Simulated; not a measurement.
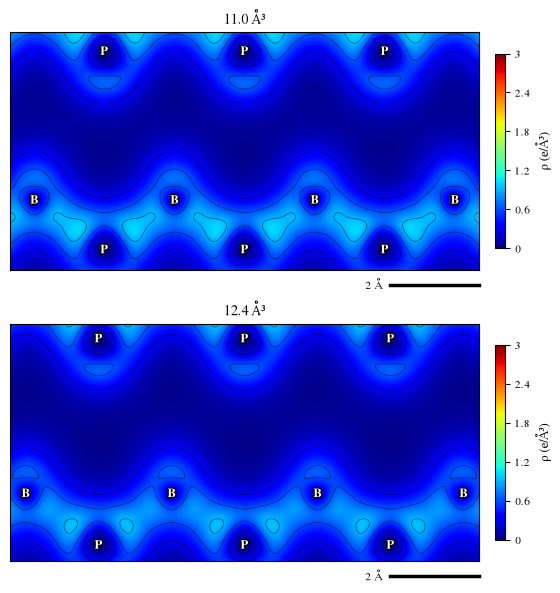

BP. The valence charge density (pseudo) of cells scaled evenly to different volumes (given per atom above each panel), on the (101̄) plane of each (indices in the axes of the cell below), at one length scale and on one colour scale.

Method: Kohn-Sham DFT of a periodic cell, r2SCAN, built-in PAW.

In a PAW calculation such maps are meaningful between the atoms, not at the nuclei.

The largest cell:

```
CELL_PARAMETERS angstrom
0.00000 2.31350 2.31350
2.31350 0.00000 2.31350
2.31350 2.31350 0.00000
ATOMIC_POSITIONS crystal
P 0.75000 0.75000 0.75000
B 0.00000 0.00000 0.00000
```

| volume (Å³/atom) | B–P contact in the plane (Å) | ρ at its midpoint (e/Å³) | pressure (GPa) | gap on the mesh (eV) | 
| --- | --- | --- | --- | --- |
| 10.98 | 1.925 | 0.967 | 11.6 | 1.33 | 
| 11.92 | 1.978 | ? | ? | ? | 
| 12.38 | 2.004 | 0.863 | −9.0 | 1.49 | 

Estimate the missing row, and compare with the calculation.

Over the known rows ln ρ falls by 1.44 per Å of B–P distance (the line through the two), which gives 0.896 e/Å³ at 1.978 Å; the calculation gives 0.896 e/Å³. For the pressure, a straight line in volume between the neighbouring rows gives −2.2 GPa; the calculation gives −3.4, lower because pressure rises ever faster on compression. For the gap on the mesh, a straight line in volume between the neighbouring rows gives 1.44 eV; the calculation gives 1.44.

Cost: 3 timed runs behind this (r2SCAN single point; inputs of 2 atoms) needed 2 to 2.2 s of wall time each, on one thread of Intel Xeon at 2.3 GHz. Launch command: `dft run input.yaml --threads 1 --pin off --max-ram 3584MiB --backend cpu --events-out ev --progress --plain --runs-dir out`. The hosts were shared with other jobs. The program was a development build.
